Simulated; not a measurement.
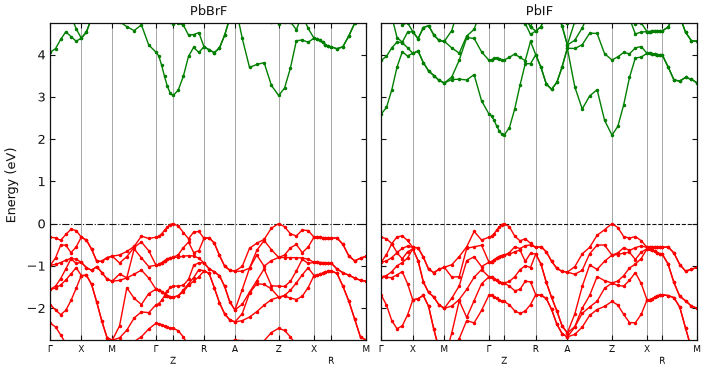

Band structures of two compounds with space group P4/nmm and 6 atoms in the cell that differ in one element, each in its own cell. Zero is the valence-band top, or the Fermi level for a metal. DFT with r2SCAN, PAW plane waves, no spin polarisation.

Question: What does putting I in place of Br do to the gap?

Answer: Gaps along the path: PbBrF 3.03 eV (direct), at 22.4 Å³ per atom; PbIF 2.09 eV (direct), at 25.6 Å³ per atom. Going from Br to the heavier I narrows the gap by 0.94 eV.

Spin-orbit coupling is left out, which matters for Pb and I.

Cost: of two timed runs behind this (inputs of 6 atoms), the shorter needed 40 s of wall time and the longer 41 s, on one thread (processor not recorded). The program was a development build.
